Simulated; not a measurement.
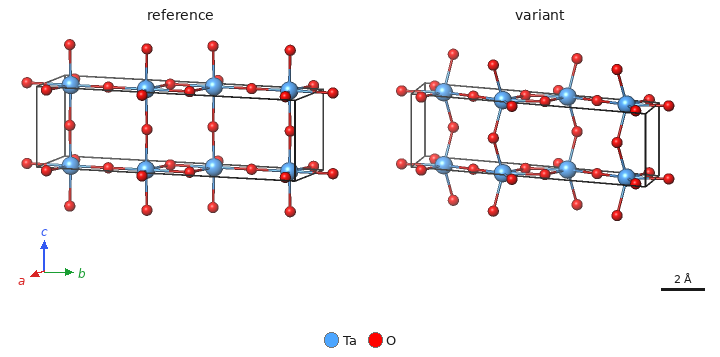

Left: a crystal of Ta2O5. Right: the same structure after one change, at the same scale. A ball-and-stick model of the conventional cell (2 times the calculation's cell), seen slightly off an axis. Lengths and directions refer to the drawn axes.

Level of theory: DFT r2SCAN, scalar-relativistic, plane waves, PAW. Settings: plane-wave cutoff 500 eV; k-point mesh 6 × 6 × 4; occupations gaussian; smearing width 0.02 eV; no spin polarisation.

The crystal is put under a hydrostatic pressure of 30 GPa. Cell and atoms are relaxed at that pressure.

> And its effect?

Cell: a 3.838 → 3.621 Å (−5.6 %), b 13.034 → 12.804 Å (−1.8 %), c 3.858 → 3.491 Å (−9.5 %), γ 90.0° → 70.0°. Volume −21.2 %. The largest moves relative to the cell, 1.07 Å, are those of O atoms. By element the largest moves are O 1.07 Å, Ta 0.42 Å. Near-neighbour distances before and after: O–Ta 2.205 → 2.035 Å, O–Ta 1.986 → 1.900 to 2.038 Å, O–Ta 1.930 → 1.862 Å, O–Ta 1.899 → 1.906 Å. The space group (tolerance 0.01 Å) goes from Cmmm (No. 65) to P2/m (No. 10). Energy change: +217 meV per atom. The pressure goes from 0.0 to 30.0 GPa. The gap on the k-mesh goes from 2.69 to 3.18 eV.

Cost: of two of the runs behind this (inputs of 7 atoms), the shorter took 91 s of wall time and the longer 4.2 min, on 2 threads of Arm Neoverse V2. Among them: r2SCAN cell relaxation, 91 s. The hosts were shared with other jobs. The program was a development build.
